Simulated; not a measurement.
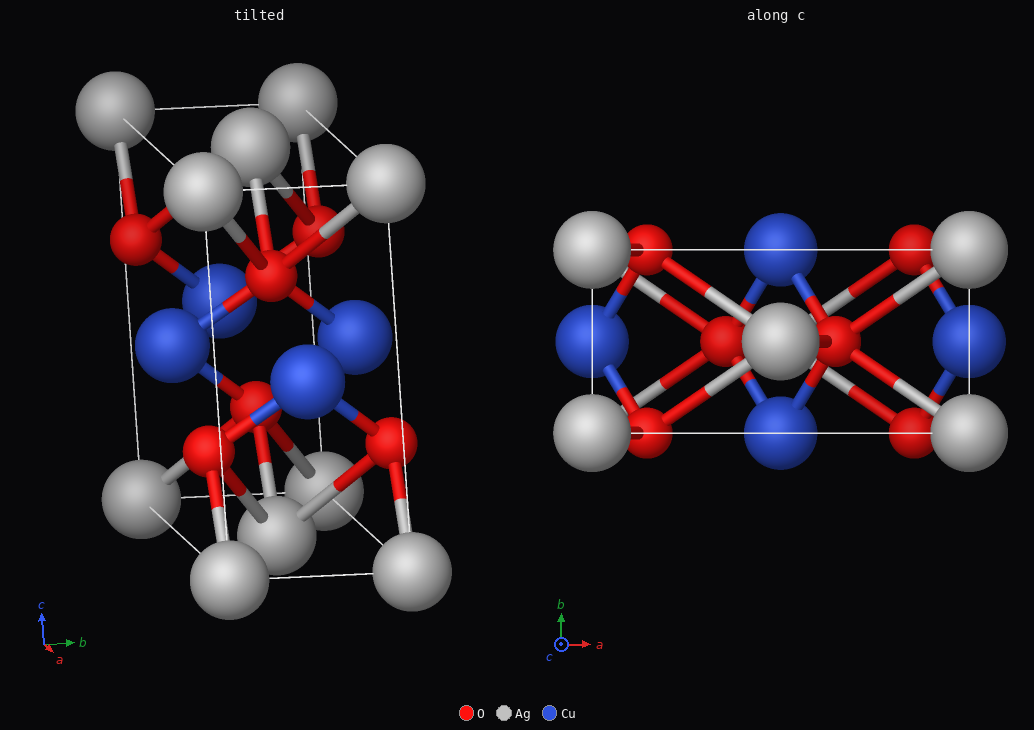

Structure drawing (ball-and-stick), viewed slightly off an axis and along the c axis. The parallelepiped is the conventional unit cell.

The lattice constants are a = 6.08 Å, b = 2.81 Å, c = 5.87 Å, α = 90.00°, β = 107.99°, γ = 90.00°.

### Count the atoms and give the formula.

CuAgO2. The cell holds 2 Cu, 2 Ag, 4 O, counting shared atoms by their share.

### State the lattice type.

Base-centred monoclinic.

### What space-group symmetry does the structure have?

C2/m (No. 12), with O on 4i, Ag on 2a and Cu on 2d.

It goes back to a structure as deposited in the Crystallography Open Database. Earlier steps of the study may have refined or changed the cell and positions. It was run through an electronic-structure code as a DFT input.

At this level of theory the cell isn't at rest (compressed, at 4 GPa), so its distances can differ from those at equilibrium, the more so the softer the solid.

Run time: the run behind this (8 atoms in its input) took 16 s on 2 threads (processor not recorded). The program was a development build.
